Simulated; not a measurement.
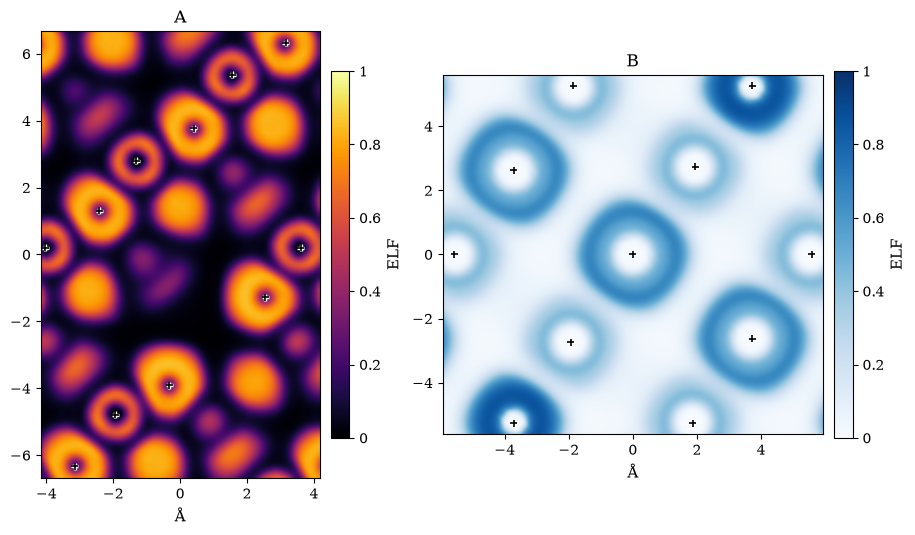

The electron localisation function of 2 systems, each on a plane through atoms (crosses mark nuclei in the plane).

These are results of DFT PBEsol, scalar-relativistic, plane waves, PAW, not measurements.

System 1: Ti$_{9}$O$_{20}$ (cell charge −4, with a compensating background) (cell with a defect), the (110) plane of the calculation cell. The program warned that a starting moment wasn't kept; spin-polarised, but the moments vanished.

```yaml
crystal:
  lattice:
    - [-5.65319, 1.88440, -4.77915]
    - [-1.88440, -5.65319, 4.77915]
    - [1.88440, 5.65319, 4.77915]
  atoms:
    - { symbol: Ti, position: [0.99696, 0.99130, 0.99885] }
    - { symbol: Ti, position: [0.80617, 0.20399, 0.59529] }
    - { symbol: Ti, position: [0.59344, 0.40274, 0.19752] }
    - { symbol: Ti, position: [0.20970, 0.80628, 0.41029] }
    - { symbol: Ti, position: [0.68987, 0.55358, 0.65615] }
    - { symbol: Ti, position: [0.30474, 0.93683, 0.84799] }
    - { symbol: Ti, position: [0.11332, 0.16851, 0.46474] }
    - { symbol: Ti, position: [0.90156, 0.35109, 0.05048] }
    - { symbol: Ti, position: [0.49841, 0.74540, 0.23309] }
    - { symbol: O, position: [0.70998, 0.75974, 0.85203] }
    - { symbol: O, position: [0.30203, 0.16793, 0.05999] }
    - { symbol: O, position: [0.09319, 0.34426, 0.65073] }
    - { symbol: O, position: [0.90156, 0.55685, 0.25625] }
    - { symbol: O, position: [0.50110, 0.96009, 0.46687] }
    - { symbol: O, position: [0.60770, 0.61086, 0.41737] }
    - { symbol: O, position: [0.19549, 0.01191, 0.60421] }
    - { symbol: O, position: [0.99170, 0.20369, 0.20517] }
    - { symbol: O, position: [0.81140, 0.41561, 0.81293] }
    - { symbol: O, position: [0.40161, 0.84357, 0.04297] }
    - { symbol: O, position: [0.70886, 0.34151, 0.44142] }
    - { symbol: O, position: [0.29446, 0.75082, 0.64185] }
    - { symbol: O, position: [0.09421, 0.93469, 0.23365] }
    - { symbol: O, position: [0.90158, 0.14532, 0.84471] }
    - { symbol: O, position: [0.50865, 0.54952, 0.05731] }
    - { symbol: O, position: [0.40157, 0.35867, 0.55804] }
    - { symbol: O, position: [0.00869, 0.79740, 0.79070] }
    - { symbol: O, position: [0.79448, 0.98418, 0.38969] }
    - { symbol: O, position: [0.59948, 0.19638, 0.98592] }
    - { symbol: O, position: [0.20365, 0.58863, 0.19787] }
```

System 2: Te$_{15}$Pb$_{16}$S (cell with a defect), the (010) plane of the calculation cell. 

```
S Te Pb
1.0
    -6.44550    6.44550   -6.44550
     6.44550    6.44550    6.44550
     6.44550   -6.44550   -6.44550
S Te Pb
1 15 16
Direct
  0.25000 0.75000 0.00000
  0.00026 0.99974 0.00000
  0.49974 0.75000 0.75026
  0.75000 0.25000 0.00000
  0.25000 0.99974 0.75026
  0.49974 0.50026 0.00000
  0.00026 0.25051 0.75026
  0.75000 0.75000 0.50000
  0.49974 0.99974 0.49949
  0.75051 0.50026 0.75026
  0.00026 0.75000 0.24974
  0.25000 0.25000 0.50000
  0.00026 0.50026 0.50051
  0.74949 0.99974 0.24974
  0.49974 0.24949 0.24974
  0.25000 0.50026 0.24974
  0.25000 0.51084 0.76084
  0.01084 0.75000 0.76084
  0.50000 0.50000 0.50000
  0.75000 0.00000 0.75000
  0.25000 0.75000 0.50000
  0.50000 0.25000 0.75000
  0.00000 0.00000 0.50000
  0.75000 0.50000 0.25000
  0.48916 0.75000 0.23916
  0.75000 0.25000 0.50000
  0.01084 0.51084 0.00000
  0.25000 0.98916 0.23916
  0.00000 0.25000 0.25000
  0.75000 0.75000 0.00000
  0.48916 0.98916 0.00000
  0.25000 0.25000 0.00000
```

Q: Which map belongs to which system?

A: Panel A is system 1, Ti$_{9}$O$_{20}$: the plane holds Ti and O. Ti–O (1.84 Å): the ELF peaks at about 0.80 in the valence shell of O, 0.6 Å from its nucleus, and is about 0.25 at the midpoint; no localised pair shows between them. Panel B is system 2, Te$_{15}$Pb$_{16}$S: the plane holds S, Te and Pb. Pb–S (3.08 Å): the ELF peaks at about 0.85 in the valence shell of S, 0.8 Å from its nucleus, and drops to about 0.20 between the two atoms.

Of two timed runs behind this (PBEsol relaxation; inputs of 29 to 32 atoms), the shorter took 24 s of wall time and the longer 43 s, on 8 threads of Arm Neoverse V2. Launch command: `dft run input.yaml --threads 8 --pin off --max-ram 16384MiB --backend cpu --events-out ev --progress --plain --runs-dir out`. The hosts were shared, so the times are rough. The program was a development build.
